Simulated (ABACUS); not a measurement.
# ZnSe: band-structure run (part 2 of 2)

Continued. System: ZnSe (2 atoms in the cell). Method: Kohn-Sham DFT of a periodic cell, HLE16, SG15 ONCV 1.2 PBE, no spin polarisation (ABACUS 3.10.1); cutoff 1183.69 eV, fermi-dirac of 0.05 eV. The structure derives from an entry of the Crystallography Open Database. It belongs to a series of runs on one base structure; here: bands on the converged density.

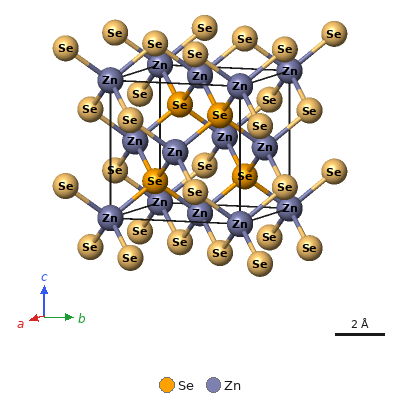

Fig. 1: The structure (ball-and-stick view of the cell 4 times as large as that of the calculation, set on its symmetry axes, seen slightly off an axis; neighbours outside the cell are drawn fainter).

## What the program printed, continued
```
----------------------------------------------------------
 E_KohnSham     -429.4777223409      -5843.3441878983
 E_KS(sigma->0) -429.4777223409      -5843.3441878983
 E_Harris       -429.4777223409      -5843.3441878983
 E_band         -55.1866856948       -750.8533791850
 E_one_elec     -359.1566968693      -4886.5775522814
 E_Hartree      186.1063998750       2532.1074725662
 E_xc           -51.8129376631       -704.9511823367
 E_Ewald        -204.6144876835      -2783.9229258463
 E_entropy(-TS) -0.0000000000        -0.0000000001
 E_descf        0.0000000000         0.0000000000
 E_exx          0.0000000000         0.0000000000
 E_Fermi        0.4260695356         5.7969734286
----------------------------------------------------------

 charge density convergence is achieved
 final etot is -5843.3441879 eV
 EFERMI = 5.7969734286 eV

 STATE ENERGY(eV) AND OCCUPATIONS    NSPIN == 1
 1/26 kpoint (Cartesian) = 0.0000 0.0000 0.0000 (4279 pws)
       1       -123.747      0.0196078
       2       -77.6693      0.0196078
       3       -77.6693      0.0196078
       4       -77.6693      0.0196078
       5       -8.12552      0.0196078
       6       -3.96055      0.0196078
       7       -3.96055      0.0196078
       8       -3.96055      0.0196078
       9       -3.77030      0.0196078
      10       -3.77030      0.0196078
      11        4.71794      0.0196078
      12        4.71794      0.0196078
      13        4.71794      0.0196078
      14        7.46262    6.67999e-17
      15        11.6291    4.31942e-53
      16        11.6291    4.31942e-53
      17        11.6291    4.31942e-53
      18        16.7590        0.00000
      19        16.7590        0.00000
      20        16.9479        0.00000
      21        19.6537        0.00000
      22        19.6537        0.00000
      23        19.6537        0.00000

 2/26 kpoint (Cartesian) = 0.0000 0.017644 0.0000 (4231 pws)
       1       -123.747      0.0196078
       2       -77.6693      0.0196078
       3       -77.6693      0.0196078
       4       -77.6693      0.0196078
       5       -8.10745      0.0196078
       6       -3.95783      0.0196078
       7       -3.95783      0.0196078
       8       -3.95593      0.0196078
       9       -3.77114      0.0196078
      10       -3.76966      0.0196078
      11        4.50459      0.0196078
      12        4.66054      0.0196078
      13        4.66054      0.0196078
      14        7.69138    6.88335e-19
      15        11.5255    3.42901e-52
      16        11.7314    5.58533e-54
      17        11.7314    5.58533e-54
      18        16.4300        0.00000
      19        16.7952        0.00000
      20        17.1428        0.00000
      21        19.7369        0.00000
      22        19.7369        0.00000
      23        19.9102        0.00000

 3/26 kpoint (Cartesian) = 0.0000 0.035288 0.0000 (4200 pws)
       1       -123.747      0.0196078
       2       -77.6693      0.0196078
       3       -77.6693      0.0196078
       4       -77.6693      0.0196078
       5       -8.05460      0.0196078
       6       -3.94985      0.0196078
       7       -3.94985      0.0196078
       8       -3.94180      0.0196078
       9       -3.77336      0.0196078
      10       -3.76780      0.0196078
      11        4.00841      0.0196078
      12        4.50088      0.0196078
      13        4.50088      0.0196078
      14        8.22152    1.71042e-23
      15        11.2597    6.98460e-50
      16        12.0256    1.55336e-56
      17        12.0256    1.55336e-56
      18        15.7354    9.29830e-89
      19        16.9033        0.00000
      20        17.6847        0.00000
      21        19.9858        0.00000
      22        19.9858        0.00000
      23        20.4269        0.00000

 4/26 kpoint (Cartesian) = 0.0000 0.052932 0.0000 (4212 pws)
       1       -123.747      0.0196078
       2       -77.6693      0.0196078
       3       -77.6693      0.0196078
       4       -77.6693      0.0196078
       5       -7.97098      0.0196078
       6       -3.93719      0.0196078
       7       -3.93719      0.0196078
       8       -3.91773      0.0196078
       9       -3.77575      0.0196078
      10       -3.76492      0.0196078
      11        3.41183      0.0196078
      12        4.26969      0.0196078
      13        4.26969      0.0196078
      14        8.82756    9.31295e-29
      15        10.9227    5.90428e-47
      16        12.4810    1.71992e-60
      17        12.4810    1.71992e-60
      18        15.0334    1.16409e-82
      19        17.0819        0.00000
      20        18.4805        0.00000
      21        20.3981        0.00000
      22        20.3981        0.00000
      23        20.9851        0.00000

 5/26 kpoint (Cartesian) = 0.0000 0.070577 0.0000 (4208 pws)
       1       -123.747      0.0196078
       2       -77.6693      0.0196078
       3       -77.6693      0.0196078
       4       -77.6693      0.0196078
       5       -7.86330      0.0196078
       6       -3.92084      0.0196078
       7       -3.92084      0.0196078
       8       -3.88510      0.0196078
       9       -3.77466      0.0196078
      10       -3.76128      0.0196078
      11        2.80030      0.0196078
      12        4.00264      0.0196078
      13        4.00264      0.0196078
      14        9.33339    3.76260e-33
      15        10.5988    3.83753e-44
      16        13.0620    1.54526e-65
      17        13.0620    1.54526e-65
      18        14.5350    2.48197e-78
      19        17.3283        0.00000
      20        19.4429        0.00000
      21        20.9670        0.00000
      22        20.9670        0.00000
      23        21.5796        0.00000

 6/26 kpoint (Cartesian) = 0.0000 0.088221 0.0000 (4208 pws)
       1       -123.747      0.0196078
       2       -77.6693      0.0196078
       3       -77.6693      0.0196078
       4       -77.6693      0.0196078
       5       -7.74087      0.0196078
       6       -3.90215      0.0196078
       7       -3.90215      0.0196078
       8       -3.85358      0.0196078
       9       -3.75834      0.0196078
      10       -3.75724      0.0196078
      11        2.21245      0.0196078
      12        3.73133      0.0196078
      13        3.73133      0.0196078
      14        9.57543    2.97302e-35
      15        10.3496    5.60285e-42
      16        13.7370    2.12061e-71
      17        13.7370    2.12061e-71
      18        14.4014    3.59025e-77
      19        17.6373        0.00000
      20        20.4880        0.00000
      21        21.6713        0.00000
      22        21.6713        0.00000
      23        22.2594        0.00000

[... levels at 20 further k points ...]

 --------------------------------------------
 !FINAL_ETOT_IS -5843.344187898333 eV
 --------------------------------------------

 Output bands in file: OUT.ZnSe/BANDS_1.dat
```

## Standard output
```
ABACUS v3.10.1

Local thread limit: 64
               Atomic-orbital Based Ab-initio Computation at UStc

 dft_functional readin is: GGA_XC_HLE16
 dft_functional in pseudopot file is: PBE
 Please make sure this is what you need
 dft_functional readin is: GGA_XC_HLE16
 dft_functional in pseudopot file is: PBE
 Please make sure this is what you need

%%%%%%%%%%%%%%%%%%%%%%%%%%%%%%%%%%%%%%%%%%%%%%%%%%%%%%%%%%%%%%%%%%%%%%%%%%%%%%%%%%%%%%%%%%%%%%%%%%%%%%%%%
 Warning: the number of valence electrons in pseudopotential > 12 for Zn: [Ar] 3d10 4s2
 Pseudopotentials with additional electrons can yield (more) accurate outcomes, but may be less efficient.
 If you're confident that your chosen pseudopotential is appropriate, you can safely ignore this warning.
%%%%%%%%%%%%%%%%%%%%%%%%%%%%%%%%%%%%%%%%%%%%%%%%%%%%%%%%%%%%%%%%%%%%%%%%%%%%%%%%%%%%%%%%%%%%%%%%%%%%%%%%%

 UNIFORM GRID DIM        : 45 * 45 * 45
 UNIFORM GRID DIM(BIG)   : 45 * 45 * 45
func,idGGA_XC_HLE16 545
 ---------------------------------------------------------
 ---------------------------------------------------------
 SPIN    KPOINTS         PROCESSORS  THREADS
 1       102             4           4
 ---------------------------------------------------------
 Use plane wave basis
 ---------------------------------------------------------
 ELEMENT NATOM       XC
 Se      1
 Zn      1
 ---------------------------------------------------------
 Initial plane wave basis and FFT box
 ---------------------------------------------------------
 -------------------------------------------
 NONSELF-CONSISTENT :
 -------------------------------------------
 START CHARGE      : file
 ITER       ETOT/eV          EDIFF/eV         DRHO
 DA1     -5.84334419e+03   0.00000000e+00   0.0000e+00
```

The run was set up as follows.

## Input file
```
INPUT_PARAMETERS
suffix              ZnSe
calculation         nscf
basis_type          pw
pseudo_dir          ./
symmetry            -1
dft_functional      GGA_XC_HLE16
ecutwfc             87.0
pseudo_rcut         10
nspin               1
nbands              23
ks_solver           dav
smearing_method     fd
smearing_sigma      0.00367493
scf_thr             1e-08
scf_nmax            100
mixing_type         broyden
mixing_beta         0.7
init_chg            file
pw_diag_thr         1e-07
out_band            1
kpar                4
```

## File STRU
```
ATOMIC_SPECIES
Se 78.9710 Se_ONCV_PBE-1.2.upf
Zn 65.3800 Zn_ONCV_PBE-1.2.upf

LATTICE_CONSTANT
1.8897261246

LATTICE_VECTORS
0.0000000000 2.8338000000 2.8338000000
2.8338000000 0.0000000000 2.8338000000
2.8338000000 2.8338000000 0.0000000000

ATOMIC_POSITIONS
Direct

Se
0.0
1
0.2500000000 0.2500000000 0.2500000000 1 1 1

Zn
0.0
1
0.0000000000 0.0000000000 0.0000000000 1 1 1
```

## File KPT
```
K_POINTS
12
Line
0.00000000 0.00000000 0.00000000 10 // G
0.50000000 0.00000000 0.50000000 10 // X
0.50000000 0.25000000 0.75000000 10 // W
0.37500000 0.37500000 0.75000000 10 // K
0.00000000 0.00000000 0.00000000 10 // G
0.50000000 0.50000000 0.50000000 10 // L
0.62500000 0.25000000 0.62500000 10 // U
0.50000000 0.25000000 0.75000000 10 // W
0.50000000 0.50000000 0.50000000 10 // L
0.37500000 0.37500000 0.75000000 1 // K
0.62500000 0.25000000 0.62500000 10 // U
0.50000000 0.00000000 0.50000000 1 // X
```

Launched with:
```bash
OMP_NUM_THREADS=1 mpirun -np 4 abacus > log
```

## Key numbers

| quantity | value |
| --- | --- |
| outcome | converged |
| space group (tolerance 0.01 Å) | F-43m (216) |
| electrons treated | 26 |
| Fermi energy of the self-consistent step | 6.181 eV |
| gap on the band path | 2.74 eV |
| hardware | 4 threads of Intel Xeon @ 2.90GHz (Ice Lake), 16 GiB of memory available, shared host |
